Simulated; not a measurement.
# Single-point calculation, with input and output: Al13N12 (part 3 of 3)

Al13N12 (slab, 25 atoms in the cell); DFT, PBE, dispersion d3bj, plane waves, PAW, spin-polarised; cutoff 420 eV, 5×6×1 k-mesh, Gaussian smearing of 0.05 eV, collinear spins. The structure derives from an entry of the Crystallography Open Database. Some settings of this run were made unusual or wrong on purpose.

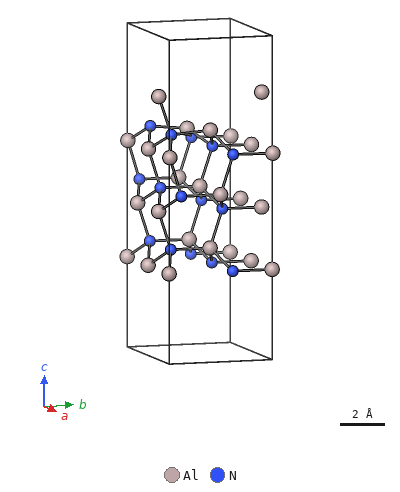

*The structure as given in the input (ball-and-stick view of the cell of the calculation, with the vacuum cut short, seen slightly off an axis). An atom can appear more than once, as a periodic image.*

**The program's output, continued**
```
SCF iter  40: F=—  HF=-11623.606015 eV  |F-HF|=—  |Δ(HF+E_count)|=  9.09e-12  Δρ=1.16e-13 (↑1.14e-13 ↓1.16e-13)  dr2=4.31e-22  dr2_m=5.92e-23  M=-0.000 μB ∫|m|=0.000 μB  β_m=1.20  ethr=1.00e-12  p=-0.144 e·Å  D=-3.33e-2 V/Å  ΔV_dip=0.84 eV  dr2_dipole=1.67e-22  V_vac-E_F(+/−)=4.32/3.48 eV  ⟨swp⟩=1.0  Hψ=1896  notcnv=0  κ⁻¹=5.0e-5(r=8)
SCF iter  41: F=—  HF=-11623.606015 eV  |F-HF|=—  |Δ(HF+E_count)|=  2.36e-11  Δρ=9.44e-14 (↑9.44e-14 ↓8.37e-14)  dr2=1.25e-22  dr2_m=3.98e-23  M=-0.000 μB ∫|m|=0.000 μB  β_m=1.20  ethr=1.00e-12  p=-0.144 e·Å  D=-3.33e-2 V/Å  ΔV_dip=0.84 eV  dr2_dipole=1.16e-23  V_vac-E_F(+/−)=4.32/3.48 eV  ⟨swp⟩=1.0  Hψ=1896  notcnv=0  κ⁻¹=2.0e-5(r=8)
SCF iter  42: F=-11623.606015 eV  HF=-11623.606015 eV  |F-HF|=1.09e-11  |Δ(HF+E_count)|=  1.09e-11  Δρ=4.13e-14 (↑3.55e-14 ↓4.13e-14)  dr2=2.95e-23  dr2_m=5.97e-24  M=-0.000 μB ∫|m|=0.000 μB  ethr=1.00e-12  p=-0.144 e·Å  D=-3.33e-2 V/Å  ΔV_dip=0.84 eV  dr2_dipole=4.66e-24  V_vac-E_F(+/−)=4.32/3.48 eV  ⟨swp⟩=1.0  Hψ=1896  notcnv=0
SCF 1 converged in 42 iterations: F = -11623.606015 eV  dr2 = 2.95e-23
  greatest PAW one-centre occupation: 0.795 electrons in one spin orbital (limit 2), on the N atom at site 23 (counted from 0), in its partial waves of l = 0
```

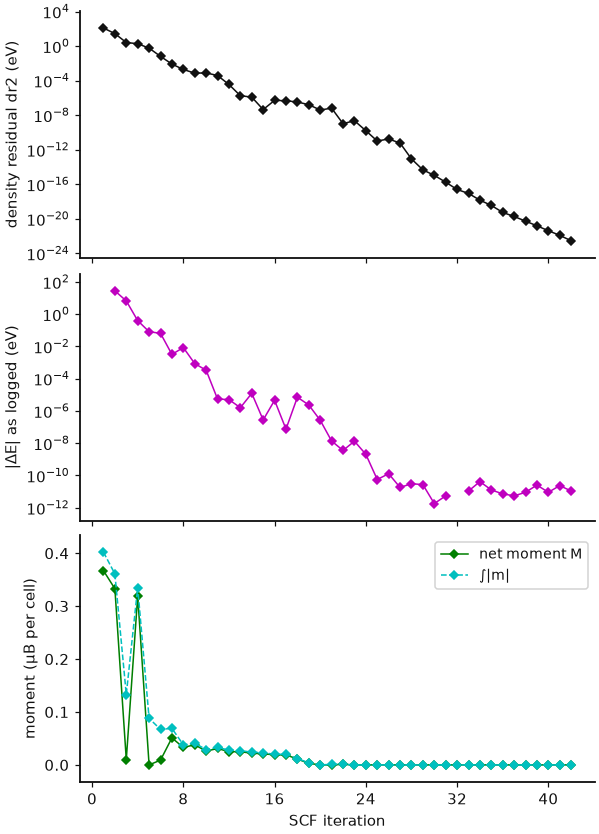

*Convergence of the self-consistent field: density residual dr2, size of the energy change and magnetic moment against the SCF iteration.*

The residual falls unevenly and jumps up by a factor of two or more 2 times on the way down. The net moment goes from 0.4 to 0.0 μB per cell, and ∫|m| falls to zero.

```
this state was not tested for a lower state beside it, because the mixer in use, unlike msr1, does not test its closes by its own steps (another_mixer; see scf.mixing.algorithm and scf.lower_state_search)
SCF converged after 42 iterations
Magnetization: -0.0000 μB (49.5000 up, 49.5000 down)
Absolute magnetization: 0.0000 μB (∫|ρ↑−ρ↓|, with the PAW one-centre terms)
Spin contamination: 0.0000 ħ² per cell (⟨S²⟩ above its minimum at these occupations)
Per-site moments (μB) at R_I (Å): [(-1.6062303763682294e-12, 0.7792480986713982), (-1.6062197916558577e-12, 0.7792480986713981), (3.525090535316139e-12, 0.7792480986713982), (3.5250829111384464e-12, 0.7792480986713981), (7.880137042555615e-14, 0.7792480986713981), (2.0852446040423574e-13, 0.7792480986713982), (-2.05062028421234e-12, 0.7792480986713981), (-2.502736182743291e-12, 0.7792480986713982), (-1.934474930447571e-13, 0.7741257602878235), (-4.523349659399838e-13, 0.7761980360306353), (-9.857091742650952e-13, 0.7706480379892429), (-4.786298175074904e-12, 0.7788060585025467), (-1.7237916835443119e-12, 0.7706480379892429), (-1.72378870594347e-12, 0.7706480379892431), (-4.1729122317045076e-12, 0.7741257602878235), (-4.172915644827979e-12, 0.7741257602878236), (-5.176283385368793e-13, 0.7599505118347817), (-5.176268070892573e-13, 0.7599505118347818), (-4.588309167402016e-11, 0.7595829504010867), (-4.588309481901989e-11, 0.7595829504010867), (1.7458626770672668e-12, 0.7365951005744018), (-6.738281211647254e-11, 0.7785948124972321), (-3.166997816824367e-12, 0.7365951005744018), (-2.1942982963686187e-10, 0.7763706840544803), (-8.158068782285802e-11, 0.7844678574193158)]
Free energy (F): -11623.606015 eV
Harris-Foulkes:  -11623.606015 eV  (|F-HF|=1.09e-11)
Internal energy: -11623.602748 eV  (E = F + TS)
E sigma→0 (E₀):  -11623.604381 eV
Entropy (-TS):   -0.003267 eV (-0.131 meV/atom)
Fermi energy:    0.647711 eV
Dipole field:    D = -0.033347 V/Å  (p = -0.144264 e·Å, saw-weighted, corrected)
Work function:   Φ+ = 4.3238 eV   Φ− = 3.4807 eV
Levels:          The Fermi level and band energies are counted from a zero that moves with the ramp; work functions are not
--- Per-component energies (eV) ---
  E_band       = -640.679632
  E_kinetic    = 1912.455420
  E_local      = -57408.221862  (includes V_loc(G=0)·N_el)
  E_nonlocal   = 677.734154
  E_hartree    = 27884.933510
  E_xc         = -1250.557533
  E_vxc        = -1309.230787  (∫ρ·V_xc dr)
  E_paw        = -7607.279503  (= ΣΔE_a)
  E_vpaw       = -280.867678  (= ΣTr[D̂ρ^β])
  E_aug_tail   = 0.001152  (compensation charges beyond the density's cutoff)
  E_efield     = 0.002405  (sawtooth field / dipole correction)
  E_vefield    = -2.417050  (∫n·V_field dr)
  E_ewald      = 24172.431034
  E_disp       = -5.101525  (pairwise vdW)
  E_smearing   = -0.003267  (= −TS)
  E_closure    = -0.000000  (closes the sum)
  Σ components = -11623.606015   (vs F -11623.606015, Δ=0.00e0)
--- Forces (eV/Å), atoms counted from 1 ---
  atom   1  Al     0.00010754    -1.80719025     1.78127460
  atom   2  Al    -0.00010754    -1.80719025     1.78127460
  atom   3  N     -0.00133861     0.78511166     0.38496333
  atom   4  N      0.00133861     0.78511166     0.38496333
  atom   5  Al    -0.00000000     1.03457186    -1.74382148
  atom   6  Al    -0.00000000     1.02235989    -1.73134759
  atom   7  N     -0.00000000     0.31940652    -1.15271987
  atom   8  N     -0.00000000     0.32128791    -1.14383259
  atom   9  Al     0.00000000    -0.37646467     0.08250097
  atom  10  Al     0.00000000    -0.32156419     0.07594824
  atom  11  N      0.00000000     0.07591361     0.51060588
  atom  12  N      0.00000000    -0.02712715     0.78283635
  atom  13  Al    -0.00029539     0.00362268    -0.00166303
  atom  14  Al     0.00029539     0.00362268    -0.00166303
  atom  15  N      0.00413086    -0.00365738    -0.00293035
  atom  16  N     -0.00413086    -0.00365738    -0.00293035
  atom  17  Al    -0.00193194    -0.00716701     0.00258904
  atom  18  Al     0.00193194    -0.00716701     0.00258904
  atom  19  N     -0.00439317     0.00296045     0.00124945
  atom  20  N      0.00439317     0.00296045     0.00124945
  atom  21  Al     0.00000000     0.00539278    -0.00247503
  atom  22  Al    -0.00000000    -0.02852515    -0.01855240
  atom  23  N      0.00000000    -0.01515791     0.01253591
  atom  24  N      0.00000000     0.01829908     0.00401632
  atom  25  Al    -0.00000000     0.02443571    -0.00667833
  max |Σ_I F_I| component: 1.89e-4 eV/Å
--- Band table (eV; the first three rows and the last of 24) ---
  k-point 0 ↑: bands = ["-16.6185", "-15.9366", "-15.1341", "-15.0520", "-15.0418", "-14.6195", "-14.3818", "-14.2664", "-14.2236", "-13.7457", "-13.1624", "-12.8852", "-7.3548", "-6.7917", "-6.7478", "-6.7004", "-6.4498", "-5.9642", "-5.9543", "-5.6210", "-5.5073", "-5.3020", "-5.1849", "-5.1542", "-5.0865", "-4.7269", "-4.5351", "-4.4739", "-4.0433", "-3.9380", "-3.6436", "-3.6279", "-3.4541", "-3.2403", "-3.1908", "-3.0877", "-2.9008", "-2.7119", "-2.7068", "-2.6729", "-2.2569", "-2.2380", "-1.9168", "-1.8559", "-1.7752", "-1.2059", "-1.1945", "-1.1103", "-0.9351", "0.6387", "1.3297", "2.0622", "2.2515", "2.3257", "3.1454", "3.7723", "3.9842", "4.0994", "4.3105", "4.4795", "4.5126", "4.5506", "4.7891", "5.0143", "5.1720", "5.2093", "5.4789", "5.5530", "5.7224", "6.1138", "6.2502", "6.6904", "6.6916", "6.7420", "6.7763"]
  k-point 1 ↑: bands = ["-16.5182", "-15.8606", "-15.0973", "-15.0017", "-14.9931", "-14.7676", "-14.4660", "-14.3068", "-14.2678", "-13.7857", "-13.2451", "-12.8685", "-7.0489", "-6.9500", "-6.8720", "-6.8623", "-6.3396", "-6.2709", "-6.2607", "-5.9387", "-5.6393", "-5.3567", "-5.1943", "-4.7974", "-4.6459", "-4.5611", "-4.4813", "-4.3541", "-3.9686", "-3.8626", "-3.6456", "-3.5606", "-3.1902", "-3.1445", "-3.0356", "-2.9352", "-2.8038", "-2.7300", "-2.6813", "-2.5535", "-2.3950", "-2.3329", "-2.1586", "-1.9782", "-1.7856", "-1.2590", "-1.0960", "-1.0577", "-0.9799", "0.8226", "1.0703", "1.9450", "2.3085", "2.3422", "3.0430", "3.9739", "4.0396", "4.1000", "4.3389", "4.3866", "4.4080", "4.6476", "4.9047", "4.9787", "5.0992", "5.1882", "5.4219", "5.4483", "5.7644", "6.1014", "6.3378", "6.5458", "6.7677", "6.9827", "7.0740"]
  k-point 2 ↑: bands = ["-16.2320", "-15.6809", "-15.1670", "-15.0234", "-14.8716", "-14.8693", "-14.6517", "-14.4177", "-14.3794", "-13.8394", "-13.4159", "-12.8341", "-7.1447", "-7.0568", "-6.9830", "-6.7761", "-6.6649", "-6.4308", "-6.3028", "-6.1508", "-5.8404", "-5.7878", "-5.0090", "-4.5664", "-4.3726", "-4.2750", "-3.9401", "-3.7528", "-3.6869", "-3.6059", "-3.4616", "-3.4349", "-3.3564", "-3.2835", "-3.0635", "-2.8892", "-2.7490", "-2.6332", "-2.5358", "-2.5282", "-2.4220", "-2.4055", "-2.2623", "-2.1112", "-1.7855", "-1.3055", "-1.0718", "-0.9731", "-0.9357", "0.5348", "0.9399", "1.9138", "2.3393", "2.5567", "3.3708", "3.9129", "3.9616", "4.0069", "4.3544", "4.4364", "4.5569", "4.7271", "4.8357", "4.9982", "5.0761", "5.1966", "5.3608", "5.5506", "5.7506", "6.2065", "6.4794", "6.6489", "6.7085", "6.7302", "6.8569"]
  k-point 11 ↓: bands = ["-15.5598", "-15.5050", "-15.2522", "-15.2048", "-15.1012", "-14.8668", "-14.8060", "-14.6636", "-14.5683", "-13.9258", "-13.2888", "-13.0759", "-6.6211", "-6.5815", "-6.5522", "-6.4341", "-6.3076", "-6.2296", "-5.8698", "-5.7719", "-5.6952", "-5.4994", "-5.2217", "-5.1107", "-4.9769", "-4.6649", "-4.5904", "-4.3061", "-4.2449", "-3.7109", "-3.4721", "-3.4488", "-3.2227", "-3.2086", "-3.0567", "-2.8791", "-2.8245", "-2.8042", "-2.7351", "-2.6847", "-2.5219", "-2.4248", "-2.3242", "-2.1795", "-2.0267", "-1.6392", "-1.0247", "-0.9464", "-0.9074", "0.3419", "1.2125", "1.5494", "2.0930", "2.7599", "4.0550", "4.3667", "4.6787", "4.8307", "4.8870", "4.9838", "5.0861", "5.0991", "5.2112", "5.3566", "5.4196", "5.5551", "5.9795", "6.0139", "6.2552", "6.2799", "6.5467", "6.5798", "6.7104", "6.7963", "6.9128"]
```

The run behind this (25 atoms in its input) needed 68 s of wall time on 4 threads of Intel Xeon 6975P-C (Granite Rapids), with a peak memory of 2.1 GiB. Command: `dft run input.yaml --threads 4 --pin off --max-ram 10240MiB --backend cpu --events-out ev --progress --plain --runs-dir out`. The host was shared, and the program was a development build.
